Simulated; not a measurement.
Ti₂AlC: several calculations on one system

## 1. Relaxation

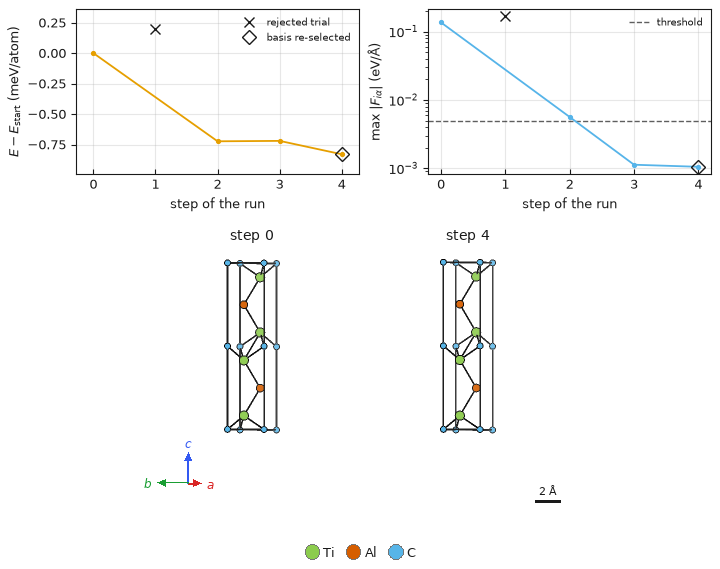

First and last geometry of a relaxation of crystalline Ti2AlC (set up in P6_3/mmc), with the history of the run. A ball-and-stick model of the cell of the calculation, seen from a free direction.

Theory: DFT PBE, scalar-relativistic, plane waves, PAW. Set-up: plane-wave cutoff 420 eV; k-point mesh 12 × 12 × 4; occupations gaussian; smearing width 0.1 eV; no spin polarisation; cell and atoms relaxed; force threshold 0.005 eV/Å; at most 80 steps.

Q: Did the run converge, and what did it change?

A: It converged. Over 2 accepted moves (4 points after the start) the energy falls by 0.8 meV per atom. Largest force component: 0.14 eV/Å at the start, 0.0011 eV/Å at the end. The pressure goes from 1.09 to 0.02 GPa. The line search rejected the trial step at point 1 of the run, counted from 0. The SCF was repeated once at an unchanged geometry on a basis and grid sized afresh for the cell, which shifted the energy by 0.1 meV per atom at most. The largest moves relative to the cell, 0.011 Å, are those of Ti atoms. Al and C stay in place. The drawn cell changes as follows: a = b 3.057 → 3.066 Å (+0.3 %), c 13.686 → 13.744 Å (+0.4 %); the volume changes by +1.0 %. Some distances before and after: Al–Ti 2.877 → 2.896 Å, Al–Al 3.057 → 3.066 Å, Ti–Ti 3.057 → 3.066 Å, Ti–Ti 2.899 → 2.893 Å. The space group stays P6_3/mmc (No. 194). The run took 17 s on 2 threads of AMD EPYC 9R45 96-Core Processor (Zen 5) (shared host), peak memory 0.6 GiB.

```json
{"step": "0", "E − E(0), meV/atom": "0.00", "largest force component, eV/Å": "0.1359", "pressure, GPa": "1.09", "volume, Å³/atom": "13.850", "note": ""}
{"step": "1", "E − E(0), meV/atom": "0.20", "largest force component, eV/Å": "0.1674", "pressure, GPa": "-0.85", "volume, Å³/atom": "14.120", "note": "rejected"}
{"step": "2", "E − E(0), meV/atom": "-0.72", "largest force component, eV/Å": "0.0056", "pressure, GPa": "0.10", "volume, Å³/atom": "13.978", "note": ""}
{"step": "3", "E − E(0), meV/atom": "-0.72", "largest force component, eV/Å": "0.0011", "pressure, GPa": "0.01", "volume, Å³/atom": "13.989", "note": ""}
{"step": "4", "E − E(0), meV/atom": "-0.83", "largest force component, eV/Å": "0.0011", "pressure, GPa": "0.02", "volume, Å³/atom": "13.989", "note": "same geometry, new basis"}
```

## 2. Relaxation

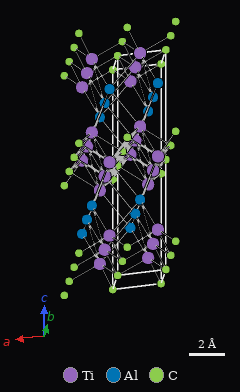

Crystalline Ti₂AlC (set up in P6_3/mmc), before the relaxation. A ball-and-stick model of the cell of the calculation, repeated 2 × 3 × 1 with one cell outlined, seen from a free direction.

Case: biaxial strain in the a-b plane of +3.0 %; c and atoms relaxed.

These are results of an electronic-structure code, DFT PBEsol, scalar-relativistic, plane waves, PAW, not measurements.

The input:
```yaml
crystal:
  lattice:
    - [3.129047181, 0.0, 0.0]
    - [-1.5645235905, 2.7098343483, 0.0]
    - [0.0, 0.0, 13.391043217]
  atoms:
    - { symbol: Ti, position: [0.3333333333, 0.6666666667, 0.0829557567] }
    - { symbol: Ti, position: [0.6666666667, 0.3333333333, 0.5829557567] }
    - { symbol: Ti, position: [0.6666666667, 0.3333333333, 0.9170442433] }
    - { symbol: Ti, position: [0.3333333333, 0.6666666667, 0.4170442433] }
    - { symbol: Al, position: [0.3333333333, 0.6666666667, 0.75] }
    - { symbol: Al, position: [0.6666666667, 0.3333333333, 0.25] }
    - { symbol: C, position: [0.0, 0.0, 0.0] }
    - { symbol: C, position: [0.0, 0.0, 0.5] }
basis:
  ecutwfc: 420
kpoints:
  mp_grid: { grid: [12, 12, 4] }
hamiltonian:
  xc: pbesol
scf:
  occupations: { method: gaussian, width: 0.1 }
output:
  forces: true
  stress: true
  eigenvalues: true
relax:
  adjacent_minimum: "off"
  f_tol: 0.008
  max_steps: 40
  cell: { stress_tol: 0.015, fix: [a, b, gamma] }
```

Run as
```bash
dft run input.yaml --threads 2 --pin off --max-ram 5120MiB --backend cpu --events-out ev --progress --plain --runs-dir out
```

Predict the outcome.

The largest moves relative to the cell, 0.004 Å, are those of Ti1, Ti2, Ti3 and Ti4. Ti4 goes along +c. C and Al stay in place. Cell: a = b unchanged at 3.129 Å, c 13.391 → 13.456 Å (+0.5 %). Volume +0.5 %. Among the contacts that change: Ti1–Al6 2.875 → 2.887 Å. The space group stays P6_3/mmc (No. 194). The energy falls by 0.3 meV per atom in 2 accepted moves (3 points after the start). Largest force component: 0.022 eV/Å at the start, 0.00032 eV/Å at the end. The pressure goes from −5.86 to −6.39 GPa. At 1 point the geometry stayed and the basis and grid were re-selected for the new cell (energy shift of less than 0.05 meV per atom at most each time).

Step by step:

```csv
step,"E − E(0), meV/atom","largest force component, eV/Å","pressure, GPa","volume, Å³/atom",note
0,0.00,0.0217,-5.86,14.193,
1,0.01,0.0263,-6.80,14.320,
2,-0.22,0.0004,-6.39,14.262,
3,-0.27,0.0003,-6.39,14.262,"same geometry, new basis"
```

## 3. Series

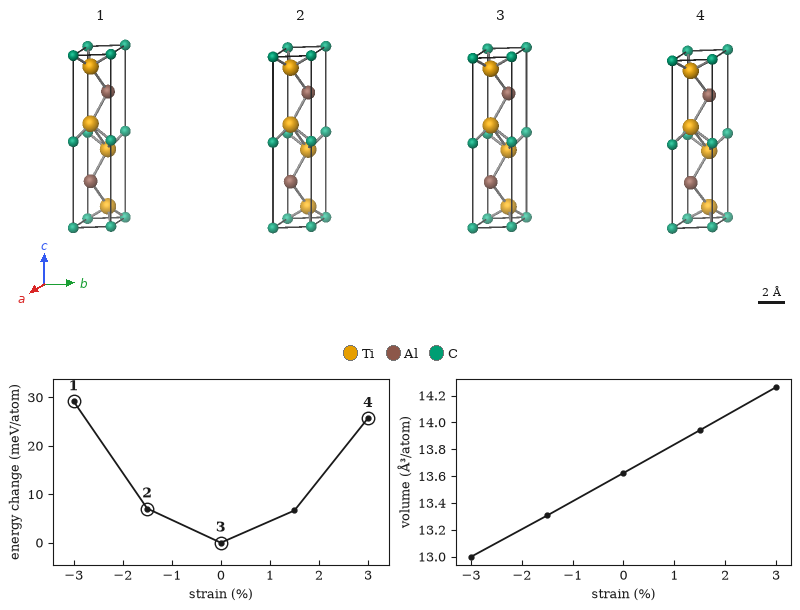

Members of a series of calculations on crystalline Ti2AlC (set up in P6_3/mmc), marked on the first curve. Style: ball-and-stick. Shown: the cell of the calculation, slightly off an axis.

Computed with an electronic-structure code, DFT PBEsol, scalar-relativistic, plane waves, PAW. (plane-wave cutoff 420 eV; k-point mesh 12 × 12 × 4; occupations gaussian; smearing width 0.1 eV; no spin polarisation)

> Which kind of strain is it, and how does the structure respond?

Biaxial strain in the a–b plane, c and atoms relaxed. 1 (strain −3.0 %): energy change 29.2 meV/atom, volume 13.00 Å³ per atom. 2 (strain −1.5 %): energy change 7.1 meV/atom, volume 13.31 Å³ per atom. 3 (strain 0.0 %): energy change 0.0 meV/atom, volume 13.62 Å³ per atom. 4 (strain 3.0 %): energy change 25.7 meV/atom, volume 14.26 Å³ per atom. The rest compares 1 with 4. Cell: a = b 2.947 → 3.129 Å (+6.2 %), c 13.829 → 13.456 Å (−2.7 %). Volume +9.7 %. Some distances before and after: Al–Al 2.947 → 3.129 Å, Ti–Ti 2.947 → 3.129 Å, C–Ti 2.060 → 2.121 Å.
